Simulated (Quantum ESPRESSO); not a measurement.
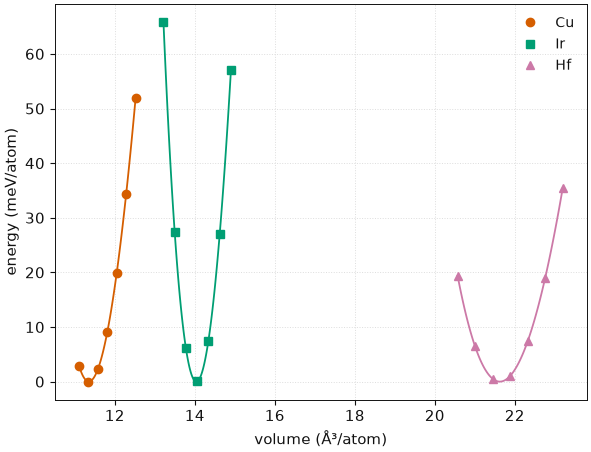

The plot gives the computed energy against volume, with one curve for each element, for Cu, Hf and Ir (all in space group Fm-3m (No. 225)).

Method: plane-wave DFT, no spin polarisation; energies at scaled volumes of the given cell, shape and fractions fixed, counted from the fit's minimum, third-order Birch-Murnaghan fit (Quantum ESPRESSO 7.5). Level: PBEsol.

occupations Fermi–Dirac; smearing width 0.05 eV; potentials GBRV 1.5 PBEsol.

Settings that differ: Cu: density cutoff 6100 eV, wave cutoff 762 eV, k mesh 13×13×13; Ir: density cutoff 4900 eV, wave cutoff 612 eV, k mesh 12×12×12; Hf: density cutoff 4900 eV, wave cutoff 612 eV, k mesh 10×10×10.

Order the curves by fitted equilibrium volume, smallest first.

Cu 11.350, Ir 14.038, Hf 21.625 Å³/atom.

Order the curves by fitted bulk modulus, smallest first.

Hf 111.2, Cu 167.3, Ir 387.4 GPa.

Time and hardware: 3 timed runs behind this (PBEsol equation of state) took 28 to 66 s of wall time each, on 2 MPI ranks of various Arm Neoverse and Intel Xeon processors. Launch command: `OMP_NUM_THREADS=1 mpirun -n 2 pw.x -nk 2 -in pw.in > pw.out`. The hosts were shared, so the times are rough.
